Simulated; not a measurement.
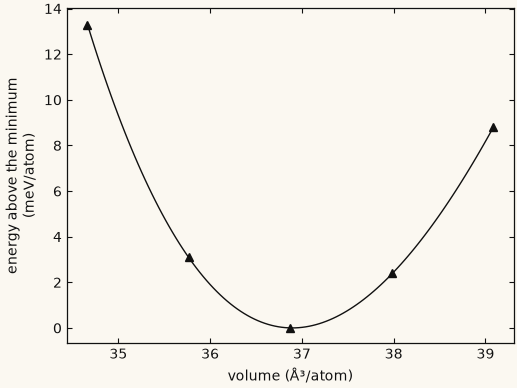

Plotted: energy above the minimum against volume.

Calculation: third-order Birch-Murnaghan fit to density functional energies at scaled volumes of the given relaxed cell, shape and atoms relaxed at each volume (as far as symmetry leaves them free); energies count from the fitted minimum; plane waves with PAW datasets, Γ-centred k mesh. Level: PBE, no spin polarisation.

**For which of these solids was it computed?**
A. Bi, R-3m (No. 166)
B. Ge₂Sb₂Te₅, P-3m1 (No. 164)
C. AlNi, Pm-3m (No. 221)

A, Bi: energy above the minimum from 0.0 meV/atom to 13.3 meV/atom, V0 36.89 Å³/atom, B0 26 GPa. The others give: AlNi, energy above the minimum from 0.0 meV/atom to 24.3 meV/atom, V0 12.11 Å³/atom, B0 159 GPa; Ge₂Sb₂Te₅, energy above the minimum from 0.2 meV/atom to 46.1 meV/atom, V0 31.93 Å³/atom, B0 10.4 GPa.

For AlNi, limits of the calculation: no spin polarisation, a magnetic state may lie lower.

For Bi, limits of the calculation: pressure derivative unusual.

For Ge₂Sb₂Te₅, limits of the calculation: a crossing between the sampled k points may be missed; pressure derivative unusual; weakly bound, no dispersion correction.

Run times: 17 of the runs behind this (inputs of 2 to 9 atoms) took 2.5 s to 4.7 min of wall time each (median 2.5 min), on 1 to 4 threads of various AMD EPYC and Intel Xeon processors. The hosts were shared, so the times are rough. The program was a development build.
